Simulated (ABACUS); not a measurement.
# TiO2: single-point calculation (part 1 of 2)

- system: TiO2 (P4₂/mnm, 6 atoms in the cell)
- method: Kohn-Sham DFT of a periodic cell, PBE, PseudoDojo NC SR 0.4.1 PBE standard, no spin polarisation (ABACUS 3.10.1)

The structure derives from a Materials Project entry. It belongs to a series of runs on one base structure; here: strain_along_c = -0.03.

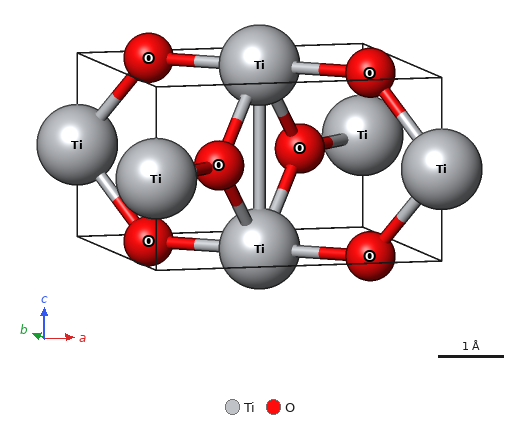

The structure (ball-and-stick view of the cell of the calculation, seen slightly off an axis). An atom can appear more than once, as a periodic image. Near neighbours in the periodic cell (some may lie outside the picture): Ti has 6 O at 1.92 to 1.98 Å and 2 Ti at 2.87 Å; O has 3 Ti at 1.92 to 1.98 Å.

Summary

| quantity | value |
| --- | --- |
| outcome | converged |
| space group (tolerance 0.01 Å) | P4₂/mnm (136) |
| electrons treated | 48 |
| free energy | −5039.1093 eV |
| Fermi energy | 10.399 eV |
| gap on the k-point mesh | 1.93 eV |
| pressure | 14.25 GPa |
| largest force (length of the vector) | 0.181 eV/Å |
| hardware | 4 threads of Intel Xeon @ 2.90GHz (Ice Lake), 64 GiB of memory available, shared host |

Points of doubt noted for this run: home made orbitals.

The input
```
INPUT_PARAMETERS
suffix              TiO2
calculation         scf
basis_type          lcao
pseudo_dir          ./
orbital_dir         ./
latname             st
symmetry            1
dft_functional      pbe
ecutwfc             100
pseudo_rcut         7
nspin               1
nbands              29
ks_solver           genelpa
smearing_method     fd
smearing_sigma      0.00367493
scf_thr             1e-07
scf_nmax            100
mixing_type         broyden
mixing_beta         0.7
cal_force           1
cal_stress          1
out_mul             1
```

File STRU
```
ATOMIC_SPECIES
Ti 47.8670 Ti.upf
O 15.9990 O.upf

NUMERICAL_ORBITAL
Ti_confined-atom_7au_3s2p2d1f.orb
O_confined-atom_6au_2s2p1d.orb

LATTICE_CONSTANT
8.6924327600

LATTICE_PARAMETERS
0.6240301452

ATOMIC_POSITIONS
Direct

Ti
0.0
2
0.0000000000 0.0000000000 0.5000000000 1 1 1
0.5000000000 0.5000000000 0.0000000000 1 1 1

O
0.0
4
0.3043213200 0.3043213200 0.5000000000 1 1 1
0.1956786800 0.8043213200 0.0000000000 1 1 1
0.8043213200 0.1956786800 0.0000000000 1 1 1
0.6956786800 0.6956786800 0.5000000000 1 1 1
```

File KPT
```
K_POINTS
0
Gamma
4 4 6 0 0 0
```

Run as:
```bash
OMP_NUM_THREADS=1 mpirun -np 4 abacus > log
```

The program's output
```
ABACUS v3.10.1

               Atomic-orbital Based Ab-initio Computation at UStc

 ------------------------------------------------------------------------------------

 READING GENERAL INFORMATION
                           global_out_dir = OUT.TiO2/
                           global_in_card = INPUT
                               pseudo_dir = ./
                              orbital_dir = ./
                                    DSIZE = 4
                                    GSIZE = 1

 READING UNITCELL INFORMATION
                                    ntype = 2
                  lattice constant (Bohr) = 8.69243
              lattice constant (Angstrom) = 4.59984

 READING ATOM TYPE 1
                               atom label = Ti
                      L=0, number of zeta = 3
                      L=1, number of zeta = 2
                      L=2, number of zeta = 2
                      L=3, number of zeta = 1
             number of atom for this type = 2

 READING ATOM TYPE 2
                               atom label = O
                      L=0, number of zeta = 2
                      L=1, number of zeta = 2
                      L=2, number of zeta = 1
             number of atom for this type = 4

                        TOTAL ATOM NUMBER = 6
DIRECT COORDINATES
    atom                   x                   y                   z     mag                  vx                  vy                  vz
taud_Ti1            0.0000000000        0.0000000000        0.5000000000  0.0000        0.0000000000        0.0000000000        0.0000000000
taud_Ti2            0.5000000000        0.5000000000        0.0000000000  0.0000        0.0000000000        0.0000000000        0.0000000000
taud_O1            0.3043213200        0.3043213200        0.5000000000  0.0000        0.0000000000        0.0000000000        0.0000000000
taud_O2            0.1956786800        0.8043213200        0.0000000000  0.0000        0.0000000000        0.0000000000        0.0000000000
taud_O3            0.8043213200        0.1956786800        0.0000000000  0.0000        0.0000000000        0.0000000000        0.0000000000
taud_O4            0.6956786800        0.6956786800        0.5000000000  0.0000        0.0000000000        0.0000000000        0.0000000000

                          Volume (Bohr^3) = 409.854
                             Volume (A^3) = 60.7341

 Lattice vectors: (Cartesian coordinate: in unit of a_0)
                   +1                  +0                  +0
                   +0                  +1                  +0
                   +0                  +0            +0.62403
 Reciprocal vectors: (Cartesian coordinate: in unit of 2 pi/a_0)
                   +1                  -0                  +0
                   -0                  +1                  -0
                   +0                  -0            +1.60249
 The esolver type has been set to : ksdft_lcao

                PAO radial cut off (Bohr) = 7

 Read in pseudopotential file is Ti.upf
                     pseudopotential type = NC
          exchange-correlation functional = PBE
                 nonlocal core correction = 1
                        valence electrons = 12
                                     lmax = 2
                           number of zeta = 4
                     number of projectors = 6
                           L of projector = 0
                           L of projector = 0
                           L of projector = 1
                           L of projector = 1
                           L of projector = 2
                           L of projector = 2
                PAO radial cut off (Bohr) = 7

 Read in pseudopotential file is O.upf
                     pseudopotential type = NC
          exchange-correlation functional = PBE
                 nonlocal core correction = 1
                        valence electrons = 6
                                     lmax = 2
                           number of zeta = 2
                     number of projectors = 5
                           L of projector = 0
                           L of projector = 0
                           L of projector = 1
                           L of projector = 1
                           L of projector = 2
     initial pseudo atomic orbital number = 36

 SETUP THE ELECTRONS NUMBER
            electron number of element Ti = 12
      total electron number of element Ti = 24
             electron number of element O = 6
       total electron number of element O = 24
            AUTOSET number of electrons:  = 48
                           occupied bands = 24
                                   NLOCAL = 104
                                   NBANDS = 29
                                   NBANDS = 29
                                   NLOCAL = 104

%%%%%%%%%%%%%%%%%%%%%%%%%%%%%%%%%%%%%%%%%%%%%%%%%%%%%%%%%%%%%%%%%%%%%%%%%%%%%%%%%%%%%%%%%%%%%%%%%%%%%%%%%%
 Warning: the number of valence electrons in pseudopotential > 4 for Ti: [Ar] 3d2 4s2
 Pseudopotentials with additional electrons can yield (more) accurate outcomes, but may be less efficient.
 If you're confident that your chosen pseudopotential is appropriate, you can safely ignore this warning.
%%%%%%%%%%%%%%%%%%%%%%%%%%%%%%%%%%%%%%%%%%%%%%%%%%%%%%%%%%%%%%%%%%%%%%%%%%%%%%%%%%%%%%%%%%%%%%%%%%%%%%%%%%

 SETUP THE PLANE WAVE BASIS
 energy cutoff for charge/potential (unit:Ry) = 400
            fft grid for charge/potential = [ 60, 60, 36 ]
                        fft grid division = [ 5, 5, 3 ]
        big fft grid for charge/potential = [ 12, 12, 12 ]
                                     nbxx = 432
                                     nrxx = 32400

 SETUP PLANE WAVES FOR CHARGE/POTENTIAL
                    number of plane waves = 55379
                         number of sticks = 2409

 PARALLEL PW FOR CHARGE/POTENTIAL
     PROC   COLUMNS(POT)             PW
        1            603          13845
        2            603          13845
        3            602          13844
        4            601          13845
 --------------- sum -------------------
        4           2409          55379
                            number of |g| = 2840
                                  max |g| = 765.35
                                  min |g| = 0

----------- Double Check Mixing Parameters Begin ------------
mixing_type: broyden
mixing_beta: 0.7
mixing_gg0: 1
mixing_gg0_min: 0.1
mixing_ndim: 8
----------- Double Check Mixing Parameters End ------------

 LATTICE VECTORS: (CARTESIAN COORDINATE: IN UNIT OF A0)
                   +1                  +0                  +0
                   +0                  +1                  +0
                   +0                  +0            +0.62403
                       right hand lattice = 1
                                   NORM_A = 1
                                   NORM_B = 1
                                   NORM_C = 0.62403
                           ALPHA (DEGREE) = 90
                           BETA  (DEGREE) = 90
                           GAMMA (DEGREE) = 90

 The lattice vectors have been changed (STRU_SIMPLE.cif)

(for optimal symmetric configuration:)
                             BRAVAIS TYPE = 5
                     BRAVAIS LATTICE NAME = 05. Tetrogonal P (simple)
                                    ibrav = 5
                                    IBRAV = 5
                                  BRAVAIS = SIMPLE TETROGONAL CELL
                       LATTICE CONSTANT A = 1
                                C/A RATIO = 0.62403
Original cell was already a primitive cell.
                        ROTATION MATRICES = 16
              PURE POINT GROUP OPERATIONS = 8
                   SPACE GROUP OPERATIONS = 16
                                       C2 = 3
                                       C3 = 0
                                       C4 = 0
                                       C6 = 0
                                       S1 = 3
                                       S3 = 0
                                       S4 = 0
                                       S6 = 0
                              POINT GROUP = D_2h
               POINT GROUP IN SPACE GROUP = D_4h

 SETUP K-POINTS
                                    nspin = 1
                   Input type of k points = Monkhorst-Pack(Gamma)
                                   nkstot = 96
                       right hand lattice = 1
(for reciprocal lattice: )
                             BRAVAIS TYPE = 5
                     BRAVAIS LATTICE NAME = 05. Tetrogonal P (simple)
                                    ibrav = 5
                       right hand lattice = 1
(for k-lattice: )
                             BRAVAIS TYPE = 5
                     BRAVAIS LATTICE NAME = 05. Tetrogonal P (simple)
                                    ibrav = 5
                       right hand lattice = 1
                        ROTATION MATRICES = 16
                               nkstot_ibz = 24
K-POINTS REDUCTION ACCORDING TO SYMMETRY
     IBZ    DIRECT_X    DIRECT_Y    DIRECT_Z  WEIGHT  ibz2bz
       1  0.00000000  0.00000000  0.00000000  0.0104       0
       2  0.25000000  0.00000000  0.00000000  0.0417       1
       3  0.50000000  0.00000000  0.00000000  0.0208       2
       4  0.25000000  0.25000000  0.00000000  0.0417       5
       5  0.50000000  0.25000000  0.00000000  0.0417       6
       6  0.50000000  0.50000000  0.00000000  0.0104      10
       7  0.00000000  0.00000000  0.16666667  0.0208      16
       8  0.25000000  0.00000000  0.16666667  0.0833      17
       9  0.50000000  0.00000000  0.16666667  0.0417      18
      10  0.25000000  0.25000000  0.16666667  0.0833      21
      11  0.50000000  0.25000000  0.16666667  0.0833      22
      12  0.50000000  0.50000000  0.16666667  0.0208      26
      13  0.00000000  0.00000000  0.33333333  0.0208      32
      14  0.25000000  0.00000000  0.33333333  0.0833      33
      15  0.50000000  0.00000000  0.33333333  0.0417      34
      16  0.25000000  0.25000000  0.33333333  0.0833      37
      17  0.50000000  0.25000000  0.33333333  0.0833      38
      18  0.50000000  0.50000000  0.33333333  0.0208      42
      19  0.00000000  0.00000000  0.50000000  0.0104      48
      20  0.25000000  0.00000000  0.50000000  0.0417      49
      21  0.50000000  0.00000000  0.50000000  0.0208      50
      22  0.25000000  0.25000000  0.50000000  0.0417      53
      23  0.50000000  0.25000000  0.50000000  0.0417      54
      24  0.50000000  0.50000000  0.50000000  0.0104      58

                               nkstot now = 24
[... K-POINTS DIRECT COORDINATES: 24 rows ...]

           k-point number in this process = 24
       minimum distributed K point number = 24
[... stars of the k points ...]

[... K-POINTS CARTESIAN COORDINATES: 24 rows ...]

[... K-POINTS DIRECT COORDINATES: 24 rows ...]

 SETUP PLANE WAVES FOR WAVE FUNCTIONS
     energy cutoff for wavefunc (unit:Ry) = 100
              fft grid for wave functions = [ 60, 60, 36 ]
                    number of plane waves = 8619
                         number of sticks = 697

 PARALLEL PW FOR WAVE FUNCTIONS
     PROC   COLUMNS(POT)             PW
        1            175           2155
        2            175           2155
        3            173           2155
        4            174           2154
 --------------- sum -------------------
        4            697           8619

 SET NONLOCAL PSEUDOPOTENTIAL PROJECTORS
 SET NONLOCAL PSEUDOPOTENTIAL PROJECTORS
 max number of nonlocal projetors among all species is 6

 -------------------------------------------
 SELF-CONSISTENT
 -------------------------------------------

 SETUP SEARCHING RADIUS FOR PROGRAM TO SEARCH ADJACENT ATOMS
                  longest orb rcut (Bohr) = 7
   longest nonlocal projector rcut (Bohr) = 1.7
                     search radius (Bohr) = 17.4
              searching radius is (Bohr)) = 17.4
         searching radius unit is (Bohr)) = 8.69
                         PeriodicBoundary = 1
                        Radius(unit:lat0) = 2
                                   glayer = [ 4, 4, 5 ]
                             glayer_minus = [ 3, 3, 4 ]

Find the coordinate range of the input atom(unit:lat0).
                                  min_tau = [ -3, -3, -2.5 ]
                                  max_tau = [ 3.8, 3.8, 2.81 ]
                                BoxNumber = [ 7, 7, 9 ]

 SETUP EXTENDED REAL SPACE GRID FOR GRID INTEGRATION
                          real space grid = [ 60, 60, 36 ]
                 big cell numbers in grid = [ 12, 12, 12 ]
             meshcell numbers in big cell = [ 5, 5, 3 ]
                        extended fft grid = [ 10, 10, 16 ]
                dimension of extened grid = [ 33, 33, 45 ]
                            UnitCellTotal = 45
              Atom number in sub-FFT-grid = 6
    Local orbitals number in sub-FFT-grid = 104
                                ParaV.nnr = 92448
                                 init_chg = atomic

 LCAO ALGORITHM --------------- ION=   1  ELEC=   1--------------------------------

 Density error is 0.168563233973
----------------------------------------------------------
     Energy           Rydberg                 eV
----------------------------------------------------------
 E_KohnSham     -369.0165392534      -5020.7275900874
 E_Harris       -371.0136618439      -5047.8998369225
 E_Fermi        0.5803760737         7.8964215846
----------------------------------------------------------

 LCAO ALGORITHM --------------- ION=   1  ELEC=   2--------------------------------

 Density error is 0.391930125999
----------------------------------------------------------
     Energy           Rydberg                 eV
----------------------------------------------------------
 E_KohnSham     -366.2012084776      -4982.4230497812
 E_Harris       -348.1484495952      -4736.8026643606
 E_Fermi        0.7449094673         10.1350132499
----------------------------------------------------------

 LCAO ALGORITHM --------------- ION=   1  ELEC=   3--------------------------------

 Density error is 0.0778562924139
----------------------------------------------------------
     Energy           Rydberg                 eV
----------------------------------------------------------
 E_KohnSham     -370.4213469290      -5039.8409790687
 E_Harris       -376.5402728648      -5123.0932374366
 E_Fermi        0.8608646895         11.7126649848
----------------------------------------------------------

 LCAO ALGORITHM --------------- ION=   1  ELEC=   4--------------------------------

 Density error is 0.0486457865726
----------------------------------------------------------
     Energy           Rydberg                 eV
----------------------------------------------------------
 E_KohnSham     -370.3348601185      -5038.6642656451
 E_Harris       -374.1897088500      -5091.1121733208
 E_Fermi        0.8043486988         10.9437254822
----------------------------------------------------------
```
